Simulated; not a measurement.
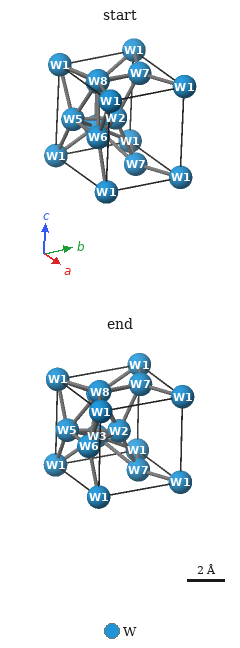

The structure of crystalline W (set up in P1) before (top) and after (bottom) a relaxation, at one scale.

A ball-and-stick model of the cell of the calculation, seen from a free direction.

Case: all atoms moved at random, sigma 0.15 Å for each component, cell strained at random, sigma 0.1; relaxed back.

All numbers below come from an electronic-structure code, DFT PBEsol, scalar-relativistic, plane waves, PAW. Set-up: plane-wave cutoff 420 eV; k-point mesh 8 × 8 × 8; occupations gaussian; smearing width 0.15 eV; no spin polarisation; cell and atoms relaxed; force threshold 0.01 eV/Å; at most 80 steps.

What changed between the two?

Answer. The run was cut off at its time limit before the program reported convergence, but its last step already meets the force threshold: the largest component is 0.0012 eV/Å against 0.01 eV/Å. The pressure is within 0.02 GPa of its target. A W atom moves most relative to the cell: 0.32 Å roughly along [2 2 1]. Cell: a 5.735 → 5.033 Å (−12.2 %), b 4.513 → 5.031 Å (+11.5 %), c 5.326 → 5.032 Å (−5.5 %), α 87.4° → 90.0°, γ 88.1° → 90.0°. Volume −7.4 %. Near-neighbour distances that change, for instance: W–W 3.900 → 3.082 Å, W–W 3.619 → 2.813 Å, W–W 3.735 → 3.082 Å, W–W 3.400 → 2.813 Å. New near contacts form: W–W (3.90 → 3.08 Å). The space group (tolerance 0.01 Å) goes from P1 (No. 1) to Pm-3n (No. 223). The energy falls by 774 meV per atom in 5 geometry steps. The largest force component goes from 4.3 to 0.0012 eV/Å. The pressure goes from −2.79 to −0.02 GPa. Cost: 12 min on 2 threads of Arm Neoverse V2, with other jobs on the host, peak memory 1.7 GiB.
